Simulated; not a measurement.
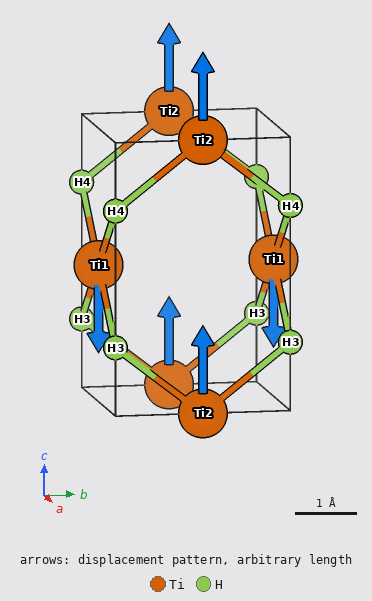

Phonons of solid TiH, at the zone centre. The optical levels lie at 189 (×2), 255, 1262 (×2), 1294 (×2), 1320, 1415 cm⁻¹. One mode is drawn. The blue arrows are the displacements of the atoms (eigenvector over the root of the mass), of arbitrary overall length and sign. A ball-and-stick model of the cell of the calculation, seen slightly off an axis.

Method: DFT PBE, scalar-relativistic, plane waves, PAW. Set-up: plane-wave cutoff 420 eV; k-point mesh 16 × 16 × 10; occupations fermi dirac; smearing width 0.15 eV; no spin polarisation.

The frequencies depend somewhat on the k-mesh and the smearing.

> To which level does it belong?

The level at 255 cm⁻¹. This is the B₂u mode, optical level 2 of 6, counted from below, silent by symmetry (neither infrared- nor Raman-active). The H atoms stay at rest; all motion is along c; atoms of one kind move against one another, with no net shift of their sublattice.

Time and hardware: the PBE phonon run behind this took 2 min of wall time on one thread of Intel Xeon Platinum 8488C (Sapphire Rapids), with a peak memory of 1.4 GiB. The host was shared, so the time is rough. The program was a development build.
